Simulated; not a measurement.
System: H.

```cif
data_structure
_symmetry_space_group_name_H-M 'P 1'
_symmetry_Int_Tables_number 1
_cell_length_a 2.1393
_cell_length_b 2.1393
_cell_length_c 0.9673
_cell_angle_alpha 90.000
_cell_angle_beta 90.000
_cell_angle_gamma 90.000
_cell_volume 4.43
loop_
_atom_site_label
_atom_site_type_symbol
_atom_site_fract_x
_atom_site_fract_y
_atom_site_fract_z
_atom_site_occupancy
H1 H 0.00000 0.00000 0.50000 1
```

Space group P4/mmm; a cell that goes back to a database of computed crystals (as listed there, or changed since), not necessarily the ambient phase; computed pressure about 10 GPa in this cell.

The calculation used an electronic-structure code, Kohn-Sham DFT of a periodic cell, PBE, built-in PAW.

> Predict the valence pseudo-density and electron localisation function between the atoms.

H–H (0.97 Å): ρ is about 0.96 e/Å³ halfway; the ELF is about 0.95 at the midpoint.

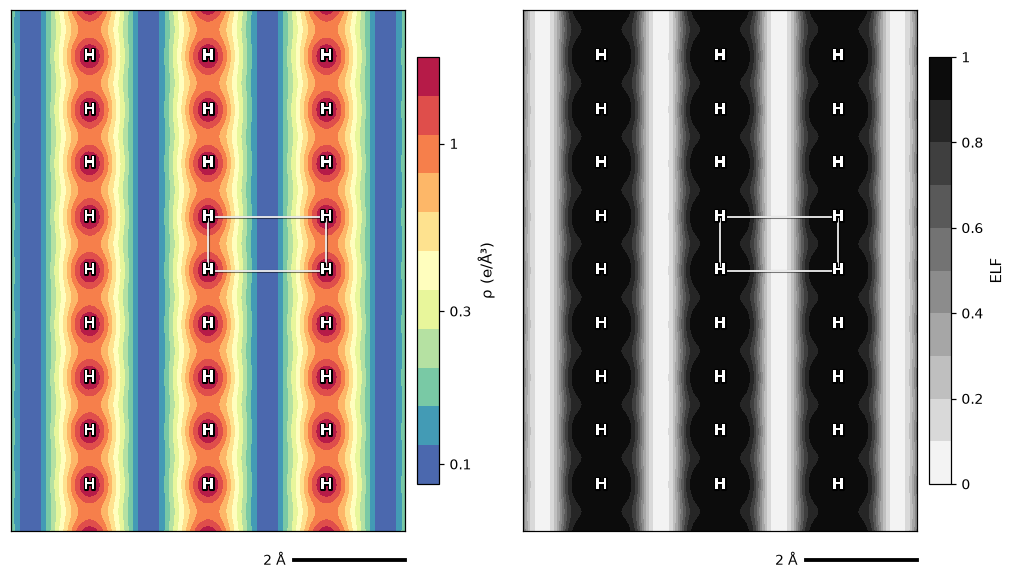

Computed valence pseudo-density and electron localisation function on the (100) plane of the conventional cell, in this order. 

In a PAW calculation such maps are meaningful between the atoms, not at the nuclei.

Timing: the PBE cell relaxation behind this took 6.9 s of wall time on 2 threads of Arm Neoverse V2, with a peak memory of 0.26 GiB. Command: `dft run input.yaml --threads 2 --pin off --max-ram 5632MiB --backend cpu --events-out ev --progress --plain --runs-dir out`. The host was shared, so the time is rough. The program was a development build.
